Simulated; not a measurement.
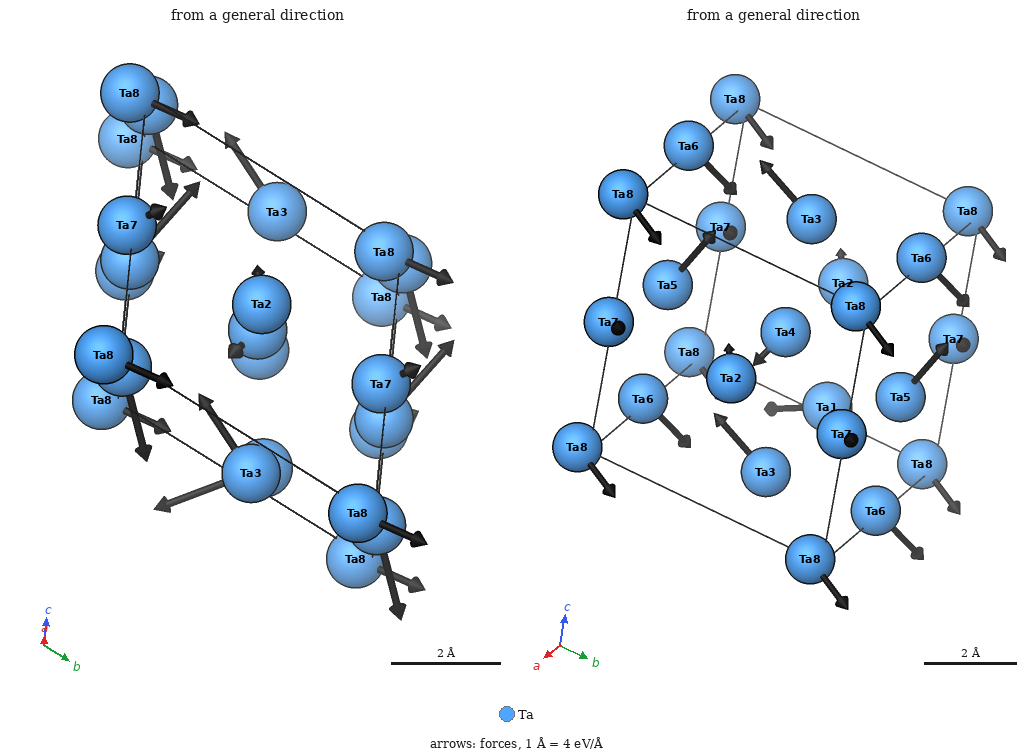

The crystal in a spheres-only representation, seen from two general directions. One cell (the run's own, in a reduced setting) is framed, with atoms on its boundary repeated. The arrows are the computed forces on the atoms.

System: Ta. The numbers come from DFT PBEsol, scalar-relativistic, plane waves, PAW, using a basis cut at 420 eV, k-points about 0.15 Å⁻¹ apart, Gaussian smearing of 0.15 eV, no spin polarisation.

**Is the structure at rest?**

No. The atoms still feel forces of up to about 6.9 eV/Å, far above a usual threshold of 0.01 to 0.03 eV/Å.

Starting structure: a structure as deposited in the Crystallography Open Database. The cell was then strained or its atoms displaced on purpose. It was run through an electronic-structure code as a DFT input.

Timing: a run of the PBEsol single point behind this (8 atoms in its input) took 7 min of wall time on 2 threads of Intel Xeon at 2.7 GHz, with a peak memory of 2.6 GiB. The host was shared, so the time is rough. The program was a development build.
